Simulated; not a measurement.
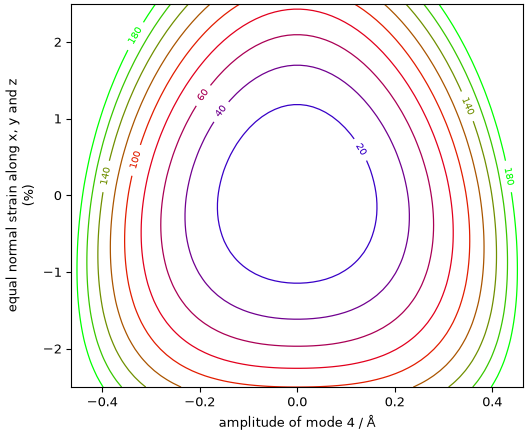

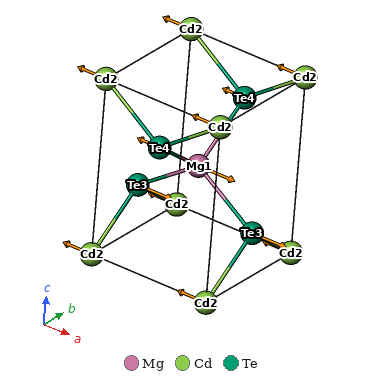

Energy landscape of MgCdTe₂ (P-4m2, No. 115; 4 atoms in the cell). The energy is mapped over a normal mode and a strain (zone-centre modes of the 4-atom cell of this scan) (x along [1 0 0], y along [0 1 0], z along [0 0 1] of the conventional cell). The first coordinate is: amplitude of mode 4 (41 cm⁻¹), largest displacement in the unstrained cell; the second: equal normal strain along x, y and z. Nothing is relaxed (the pattern is fixed in fractional coordinates). The scan uses a 5 × 5 grid; 15 points were computed and 10 follow by symmetry. Points are written as (first, second). Energies are in meV per cell, from the lowest grid point. Level of theory: DFT PBEsol, scalar-relativistic, plane waves, PAW. Settings: cutoff 520 eV, k-mesh 6×6×4 in the order of the run's cell vectors, gaussian smearing 0.05 eV, no spin polarisation.

Drawn: contour lines labelled in meV (none above 180). Between grid points the surface is interpolated. The second picture is the structure at the lowest point

> Summarise what can be read from the map.

The lowest grid point is at (0.000 Å, 0.00 %). No other kind of well shows on this grid. The highest grid point, (−0.463 Å, 2.50 %), lies 355 meV above the lowest. The gap on the k-mesh is 1.4 eV at the lowest point and runs from 0.9 to 1.7 eV over the map.

Grid values (meV):

| second ↓, first → | −0.463 | −0.232 | 0.000 | 0.232 | 0.463 |
| --- | --- | --- | --- | --- | --- |
| 2.50 | 355 | 145 | 85 | 145 | 355 |
| 1.25 | 262 | 74 | 22 | 74 | 262 |
| 0.00 | 207 | 42 | 0 | 42 | 207 |
| −1.25 | 193 | 55 | 24 | 55 | 193 |
| −2.50 | 227 | 119 | 100 | 119 | 227 |

Each point was launched as `dft run input.yaml --threads 1 --pin off --max-ram 2048MiB --backend cpu --events-out ev --progress --plain --runs-dir out`. Time for the 15 points that were run: 13 min on 1 thread of Arm Neoverse N1, on a shared host.
